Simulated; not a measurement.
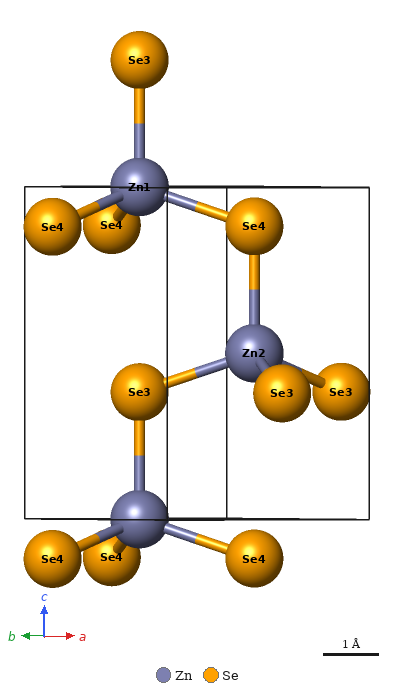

This is a symmetric starting cell of ZnSe (made from another compound by putting Se in place of O). The picture is a ball-and-stick view of the cell of the calculation, seen from a free direction.

Level of theory: DFT PBE, scalar-relativistic, plane waves, PAW. (plane-wave cutoff 420 eV; k-point mesh 9 × 9 × 6; occupations gaussian; smearing width 0.02 eV; no spin polarisation)

Change: All lengths are scaled by −1.9 % (volume −5.7 %), the atoms keeping their fractional coordinates. No relaxation follows. The starting cell wasn't computed here and needn't be at equilibrium, so pressure and forces aren't due to the change alone.

What does the calculation give for the changed structure?

Answer. The pressure is 27.4 GPa (not all of it need come from the change, since the unchanged cell can be under pressure at this level too). The principal stresses (compression positive) are 28.4 GPa along c and 26.9 GPa across it. The largest forces, 0.14 eV/Å, act on Zn1, Zn2, Se3 and Se4; on Se3 it points along −c. Some distances before and after: Se–Zn 2.331 → 2.286 Å, Se–Zn 2.314 → 2.269 Å. The space group stays P6_3mc (No. 186).

The changed structure in the same view:

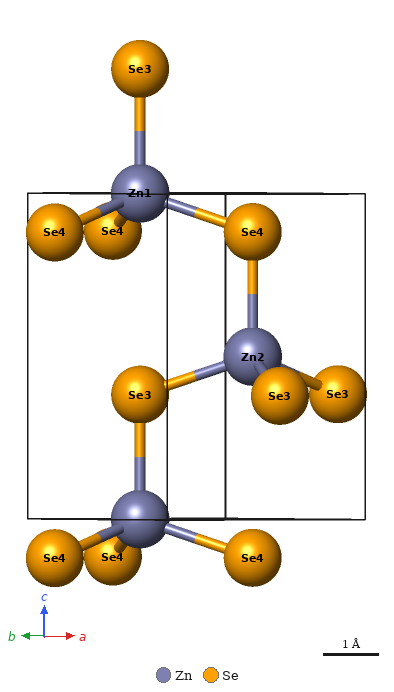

The PBE single point behind this (4 atoms in its input) took 36 s on one thread (processor not recorded). Launch command: `dft run input.yaml --threads 1 --pin off --max-ram 1331MiB --backend cpu --events-out ev --progress --plain --runs-dir out`. The program was a development build.
